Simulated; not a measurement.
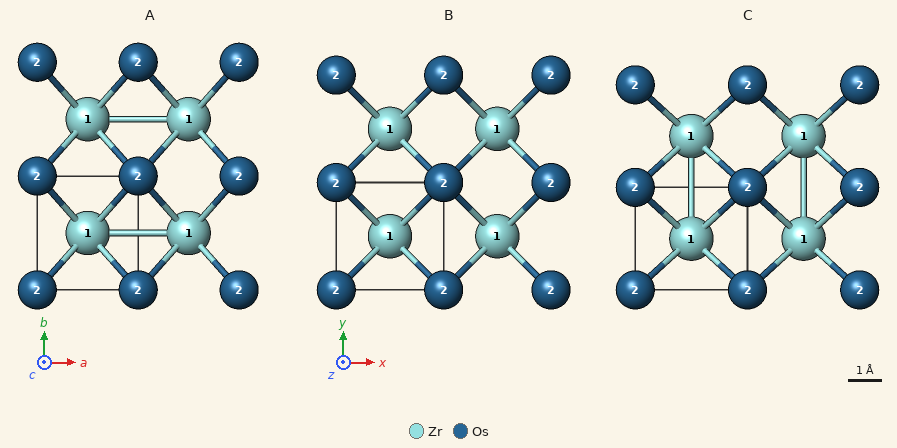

A scan of crystalline ZrOs (Pm-3m) along one coordinate. x, y and z are the Cartesian axes of the input. The picture is a ball-and-stick view of the cell of the calculation, repeated 2 × 2 × 2 with one cell outlined, seen along the c axis.

The calculation used DFT PBEsol, scalar-relativistic, plane waves, PAW. Set-up: plane-wave cutoff 420 eV; k-point mesh 14 × 14 × 14; occupations gaussian; smearing width 0.15 eV; no spin polarisation. Energies (free energies at the smearing named) are counted from the cell as listed in its source, which wasn't relaxed.

### What is being scanned?

The cell is strained along x and oppositely along y, with the atoms kept at their fractional coordinates. In the frames the strain is −0.06 (A), 0.00 (B), 0.045 (C). Their energies are 89.7 meV/atom, 0.0 meV/atom, 52.6 meV/atom.

Cost: 5 of the runs behind this (PBEsol single point; inputs of 2 atoms) took 5.6 to 15 s of wall time each (median 15 s), on one thread of Arm Neoverse V1 (where recorded). Some hosts were shared, and the program was a development build.
